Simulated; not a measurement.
## TiB$_{2}$: a failed or faulty run and its cure

System: TiB$_{2}$ (P6/mmm, 3 atoms in the cell).
Method of run A: DFT, PBEsol, plane waves, PAW.

The structure derives from an entry of the Crystallography Open Database. Text and figures count atoms from 1; the logs count them from 0 in places.

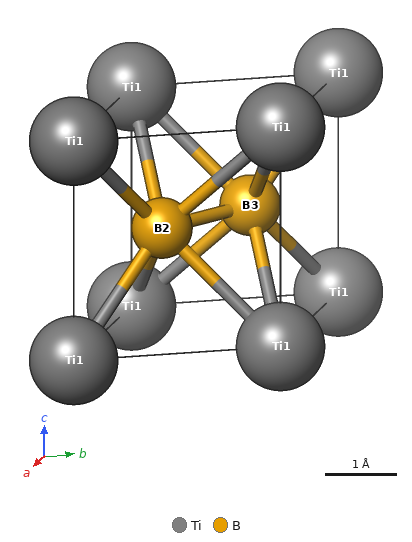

Figure 1. The structure as given in the input (ball-and-stick view of the cell of the calculation, seen slightly off an axis; atoms are numbered from 1 in the order of the input).

## Input, run A
```yaml
crystal:
  lattice:
    - [3.0292, 0.0, 0.0]
    - [-1.5146, 2.6233641531, 0.0]
    - [0.0, 0.0, 3.2284]
  atoms:
    - { symbol: Ti, position: [0.0, 0.0, 0.0] }
    - { symbol: B, position: [0.6666666667, 0.3333333333, 0.5] }
    - { symbol: B, position: [0.3333333333, 0.6666666667, 0.5] }
hamiltonian:
  xc: pbesol
  pseudopotentials: { kind: paw }
kpoints:
  mp_grid: { grid: [10, 10, 8] }
scf:
  occupationss: { method: fermi_dirac, width: 0.05 }
  max_iter: 75
output:
  forces: true
  stress: true
  eigenvalues: true
relax:
  f_tol: 0.01
  max_steps: 40
  cell: { stress_tol: 0.05 }
```

Command:
```bash
dft run input.yaml --threads 2 --pin off --max-ram 5632MiB --backend cpu --events-out ev --progress --plain --runs-dir out
```

Hardware: 2 threads of Arm Neoverse V1, 24 GiB of memory available, shared host.

## Output (run A)
```
Error: YAML parse error: error: line 16 column 3: unknown field `occupationss`, expected one of max_iter, algorithm, n_extra_bands, self_checks, convergence, lower_state_search, omitted_lower_state_checks, lower_solution_reach, mixing, occupations, eigensolver, initial_density, exx
  --> <input>:16:3
   |
14 |   mp_grid: { grid: [10, 10, 8] }
15 | scf:
16 |   occupationss: { method: fermi_dirac, width: 0.05 }
   |   ^ unknown field `occupationss`, expected one of max_iter, algorithm, n_extra_bands, self_checks, convergence, lower_state_search, omitted_lower_state_checks, lower_solution_reach, mixing, occupations, eigensolver, initial_density, exx
17 |   max_iter: 75
18 | output:
   |
```

What should be changed in this input?

Answer. This input holds a deliberate fault: a misspelt key (`scf.occupations`). The program refused the input: “YAML parse error: error: line 16 column 3: unknown field `occupationss`, expected one of max_iter, algorithm, n_extra_bands, self_checks, convergence, lower_state_search, omitted_lower_state_checks, lower_solution_reach, mixing, occupations, eigensolver, initial_density, exx --> <input>:16:3 | 14 | mp_grid: { grid: …”

A run of the same system that converges differs from this input as follows (lines with − go, lines with + come):
```diff
-  occupationss: { method: fermi_dirac, width: 0.05 }
-  max_iter: 75
+  occupations: { method: fermi_dirac, width: 0.05 }
```

## Output, shortened to warnings, some set-up lines, iterations and results (run B)
```
Basis set: ecut = 420 eV, 503 PW (Γ), exchange–correlation on 48×48×48 points (8 copies of the dense FFT grid, shifted against one another)
Symmetry: 24 space group operations
k-points: 70 of 800
Initial density: superposition of atomic densities (neutral atoms: chi_scale 0, normalization atom), corrected by the library's trained network
[...]
SCF iter   1: F=—  HF=-2782.611271 eV  |F-HF|=—  |Δ(HF+E_count)|=         —  Δρ=6.50e-3  dr2=8.33e-3  ethr=1.77e-3  ⟨swp⟩=4.5  Hψ=4320  notcnv=0
SCF iter   2: F=—  HF=-2782.608398 eV  |F-HF|=—  |Δ(HF+E_count)|=   2.87e-3  Δρ=3.20e-3  dr2=2.60e-3  ethr=4.63e-5  ⟨swp⟩=2.8  Hψ=2149  notcnv=0
SCF iter   3: F=—  HF=-2782.607385 eV  |F-HF|=—  |Δ(HF+E_count)|=   1.01e-3  Δρ=2.91e-4  dr2=2.18e-5  ethr=1.45e-5  ⟨swp⟩=2.0  Hψ=1529  notcnv=0
SCF iter   4: F=—  HF=-2782.607376 eV  |F-HF|=—  |Δ(HF+E_count)|=   8.44e-6  Δρ=4.65e-5  dr2=4.31e-7  ethr=1.21e-7  ⟨swp⟩=2.8  Hψ=1482  notcnv=0
SCF iter   5: F=-2782.607376 eV  HF=-2782.607376 eV  |F-HF|=3.08e-9  |Δ(HF+E_count)|=   7.63e-8  Δρ=5.00e-6  dr2=5.85e-9  ethr=2.39e-9  ⟨swp⟩=2.5  Hψ=1284  notcnv=0
[... 32 lines ...]
SCF iter   6: F=-2782.616796 eV  HF=-2782.616796 eV  |F-HF|=0.00e0  |Δ(HF+E_count)|=    0.00e0  Δρ=2.22e-9  dr2=7.85e-16  ethr=1.00e-12  ⟨swp⟩=1.0  Hψ=910  notcnv=0
SCF iter   7: F=-2782.616796 eV  HF=-2782.616796 eV  |F-HF|=9.09e-13  |Δ(HF+E_count)|=  4.55e-13  Δρ=4.81e-10  dr2=3.05e-17  ethr=1.00e-12  ⟨swp⟩=1.0  Hψ=910  notcnv=0
SCF iter   8: F=-2782.616796 eV  HF=-2782.616796 eV  |F-HF|=4.55e-13  |Δ(HF+E_count)|=  4.55e-13  Δρ=9.97e-11  dr2=2.16e-18  ethr=1.00e-12  ⟨swp⟩=1.4  Hψ=2129  notcnv=0
SCF 5 converged in 8 iterations: F = -2782.616796 eV  dr2 = 2.16e-18
relax step   5: F+E_penalty+E_count = -2782.61679563 eV  Δ(F+E_penalty+E_count) = +6.278e-4 eV  max|allowed force component| = 3.084e-16 eV/Å  Δτ_max = 0.0000 Å  P = -0.032 …
basis re-selected at this cell: Δ(F+E_penalty+E_count) = +6.278e-4 eV, ΔP = -0.033 GPa vs the last step (what re-selecting the basis moved, of the pressure what is left beyond the Pulay correction that the steps carried, after the strain that the cell walked since its last selection, with what the …
SCF converged after 8 iterations
Free energy (F): -2782.616796 eV
Harris-Foulkes:  -2782.616796 eV  (|F-HF|=4.55e-13)
Internal energy: -2782.610101 eV  (E = F + TS)
E sigma→0 (E₀):  -2782.613449 eV
Entropy (-TS):   -0.006694 eV (-2.231 meV/atom)
Fermi energy:    15.339993 eV
--- Per-component energies (eV) ---
  E_band       = -87.824442
  E_kinetic    = 377.236929
  E_local      = -776.174756  (includes V_loc(G=0)·N_el)
  E_nonlocal   = 30.181352
  E_hartree    = 329.827213
  E_xc         = -164.655547
  E_vxc        = -202.977870  (∫ρ·V_xc dr)
  E_paw        = -1173.362072  (= ΣΔE_a)
  E_vpaw       = -175.744606  (= ΣTr[D̂ρ^β])
  E_aug_tail   = 0.000085  (compensation charges beyond the density's cutoff)
  E_ewald      = -1405.832111
  E_core_change = 0.168806  (= ΣΔE_core)
  E_smearing   = -0.006694  (= −TS)
  E_closure    = 0.000000  (closes the sum)
  Σ components = -2782.616796   (vs F -2782.616796, Δ=0.00e0)
--- Forces (eV/Å), atoms counted from 1 ---
  atom   1  Ti     0.00000000     0.00000000     0.00000000
  atom   2  B     -0.00000000     0.00000000     0.00000000
  atom   3  B      0.00000000    -0.00000000    -0.00000000
  max |Σ_I F_I| component: 7.40e-17 eV/Å
--- Stress (GPa, compression-positive) ---
       -0.030387       0.000000      -0.000000
        0.000000      -0.030387      -0.000000
       -0.000000      -0.000000      -0.035586
  P = ⅓ Tr σ = -0.0321 GPa (-0.321 kbar)
--- Relaxed structure (4 steps of the walk, 4 accepted, 1 SCFs on fresh bases) ---
  F+E_penalty+E_count = -2782.61679563 eV   max|allowed force component| = 3.084e-16 eV/Å   (the final SCF, on the basis selected at the relaxed cell)
  cell:  # Å, volume = 25.1307 Å³
    - [3.016513059271583, -2.109951804075904e-33, 2.96711972448174e-34]
    - [-1.5082565296357915, 2.612376940176705, -1.1980486336329733e-34]
    - [3.1622373295249097e-34, 3.513597032805454e-35, 3.1890638233909874]
  atoms:
    - { symbol: Ti, position: [5.755124444702466e-36, 6.449260793919038e-35, 5.147557589468029e-85] }
[...]
```

## The two runs side by side

```csv
quantity,run A,run B
outcome,refused,converged
free energy per atom (eV),–,−927.5389
gap on the mesh (eV),–,0.00
pressure (GPa),–,−0.03
volume per atom (Å³),–,8.38
largest force (eV/Å),–,0.000
SCF iterations,–,32
irreducible k-points,–,70
```
